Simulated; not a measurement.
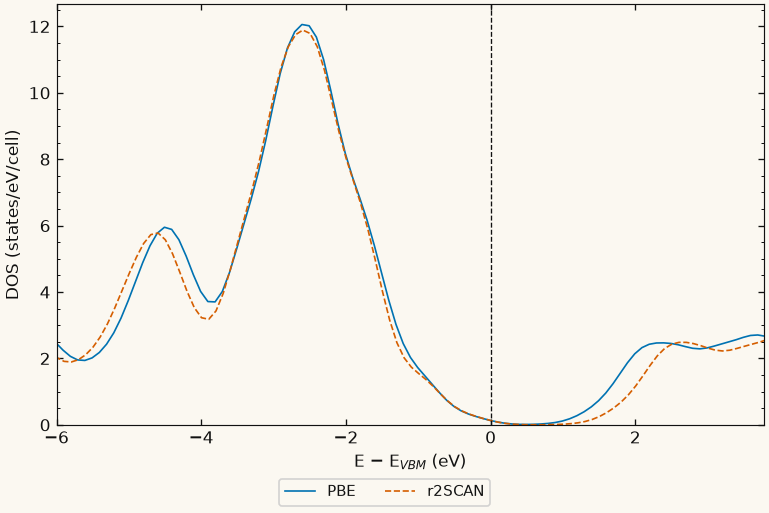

Total densities of states of CuI, space group Cmcm (No. 63), 4 atoms in the primitive cell, relaxed with r2SCAN+rVV10, then under −4.21 % hydrostatic strain (a = 4.81 Å, b = 4.81 Å, c = 4.14 Å, α = 90.00°, β = 90.00°, γ = 91.44°), by two methods on the same cell. The DOS curves are built from the levels of the k mesh with Gaussians 0.55 eV wide, which also blur the band edges; ripples of that width can come from the mesh. Each is counted from its own valence-band top.

How do the methods compare?

PBE gives a gap of 0.78 eV and r2SCAN gives a gap of 1.21 eV.

Settings. PBE: built-in PAW set, no spin polarisation, no spin-orbit coupling, 6×6×6 k mesh, 420 eV cutoff, Fermi-Dirac smearing of 0.02 eV. r2SCAN: built-in PAW set, no spin polarisation, no spin-orbit coupling, 6×6×6 k mesh, 500 eV cutoff, fixed occupations.

Gaps are the smallest over all k points computed. The cell is at 6 GPa in r2SCAN and 8 GPa in PBE. Spin-orbit coupling is left out, which matters for I. LDA, GGA and most meta-GGA functionals understate gaps. The usual form of CuI is zincblende. r2SCAN: the PAW data sets were made with another functional.

Wall-clock times with 4 atoms in the input: PBE single point, 4.5 s; r2SCAN single point, 9.1 s. They ran on 4 threads of Intel Xeon Platinum 8488C (Sapphire Rapids). Launch command: `dft run input.yaml --threads 4 --pin off --max-ram 3686MiB --backend cpu --events-out ev --progress --plain --runs-dir out`. This isn't a like-for-like benchmark. The hosts were shared, and the program was a development build.
